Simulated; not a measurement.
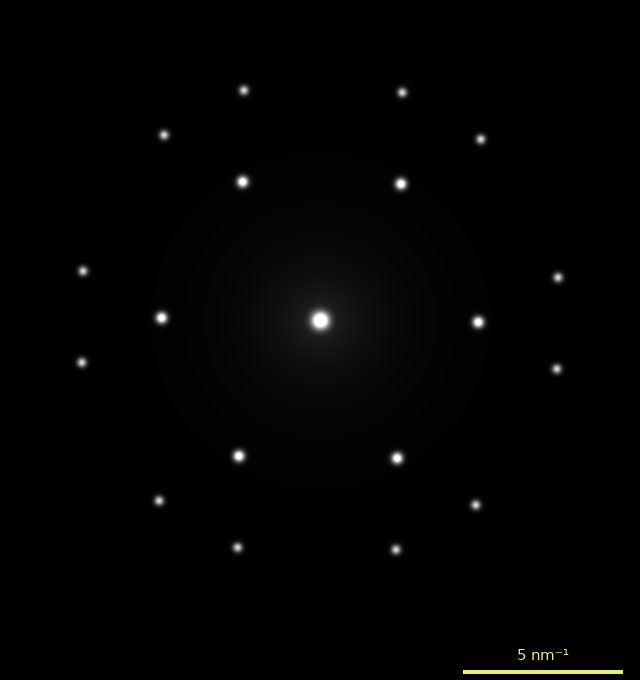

The pattern is a kinematic simulation for 200 kV electrons (no multiple scattering; isotropic B = 0.3 Å²).

Candidate phases (model or computed cells):
A. Si, space group Ia-3 (No. 206), a = 6.647 Å
B. Ru, space group Fd-3m (No. 227), a = 5.456 Å
C. Si, space group Pm-3n (No. 223), a = 4.915 Å
D. Cu, space group Fd-3m (No. 227), a = 5.249 Å

Q: Which candidate gives this pattern, and along which zone?

A: Candidate C (Si), along [111] or an equivalent direction. The spots form a hexagonal net with both shortest vectors at d = 3.48 Å, 60.0° apart. They index as -1 1 0 (itself too weak to see) and -1 0 1 (itself too weak to see); no zone of the other candidates with indices up to 3 has this net. Some points of the net are extinct or too weak to see.

Cost: 4 timed runs behind this (inputs of 2 to 8 atoms) took 6.7 to 55 s of wall time each, on 1 to 2 threads of Intel Xeon Platinum 8259CL (Skylake/Cascade Lake), where recorded. Some hosts were shared, and the program was a development build.
